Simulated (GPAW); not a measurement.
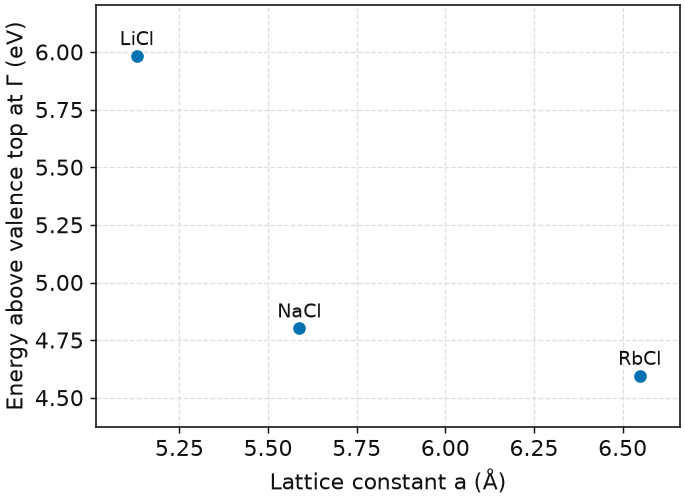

Lowest conduction level at Γ, counted from the valence-band top at Γ, for three rocksalt crystals against the lattice constant, each in its database cell. All by GPAW with LDA, without spin-orbit coupling, no moments; potentials: the program's PAW data sets (release 1.2.1) made for this functional.

### How does the value at Γ change from Li to Rb?

LiCl 5.98, NaCl 4.80 and RbCl 4.60 eV: it falls at each step to the heavier element.

| compound | a (Å) | k mesh | Γ (eV) |
| --- | --- | --- | --- |
| LiCl | 5.130 | 9×9×9 | 5.98 |
| NaCl | 5.588 | 7×7×7 | 4.80 |
| RbCl | 6.548 | 6×6×6 | 4.60 |

LDA, GGA and most meta-GGA functionals understate gaps. NaCl: the cell is a database's computed one. The cells aren't all at rest for this functional, so they lie at different pressures.

Wall times with 2 atoms in the input: LDA single point, 9 s; LDA band structure (2 runs), 38 to 53 s each. They ran on one thread of various Arm Neoverse and Intel Xeon processors. Each time covers all that its run computed. The hosts were shared with other jobs, which can slow a run.
